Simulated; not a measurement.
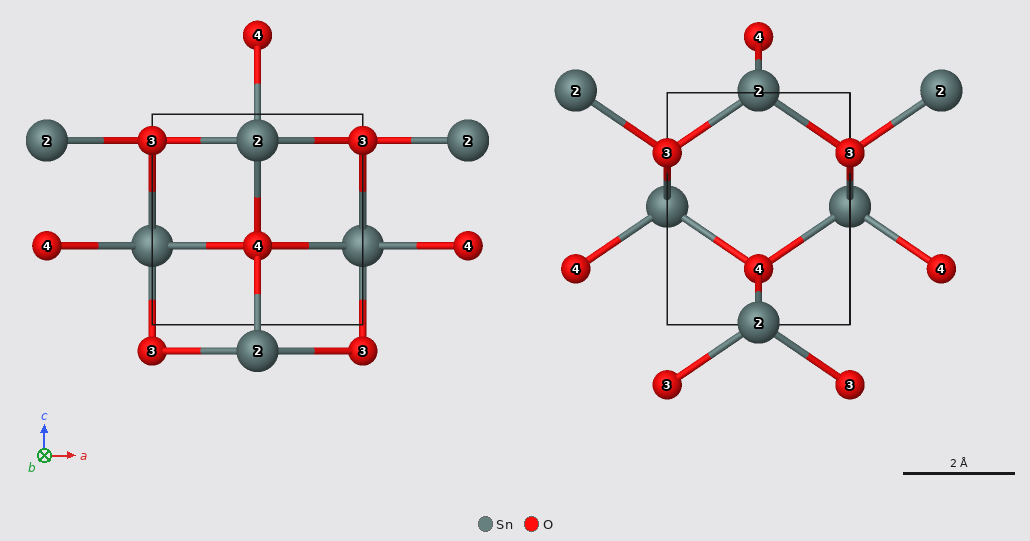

Two geometries of a crystal of SnO (set up in Pmn2_1), drawn at one scale. One is the start of a relaxation, the other its converged end. The picture is a ball-and-stick view of the cell of the calculation, seen along the b axis.

Level of theory: DFT r2SCAN, scalar-relativistic, plane waves, PAW. Set-up: plane-wave cutoff 500 eV; k-point mesh 8 × 6 × 6; occupations gaussian; smearing width 0.02 eV; no spin polarisation; cell and atoms relaxed; force threshold 0.005 eV/Å; at most 80 steps.

**Which one is relaxed?**

The left one is the relaxed one. The largest moves relative to the cell, 0.70 Å, are those of O atoms. Largest moves by element: O 0.70 Å, Sn 0.51 Å. The volume changes by −12.1 %, with a 3.306 → 3.809 Å (+15.2 %), b 5.870 → 4.936 Å (−15.9 %), c 4.196 → 3.807 Å (−9.3 %). Some distances before and after: O–Sn 3.730 → 2.223 Å, O–Sn 2.113 → 2.223 Å. New near contacts form: O–Sn (3.73 → 2.22 Å). Bond angles that change, for instance: Sn–O–Sn 123.2° → 105.4°, O–Sn–O 101.9° → 117.9°, Sn–O–Sn 101.9° → 117.9°. The space group (tolerance 0.01 Å) goes from Pmn2_1 (No. 31) to P4/nmm (No. 129). After 21 accepted moves (25 points after the start) the energy has fallen by 0.300 eV per cell of the calculation. The largest force component goes from 0.041 to 0.00078 eV/Å. The pressure goes from −0.01 to 0.00 GPa. The line search rejected the trial steps at points 10, 20 of the run, counted from 0. At 2 points the geometry stayed and the basis and grid were re-selected for the new cell (energy shift of 0.4 meV per cell of the calculation at most each time).
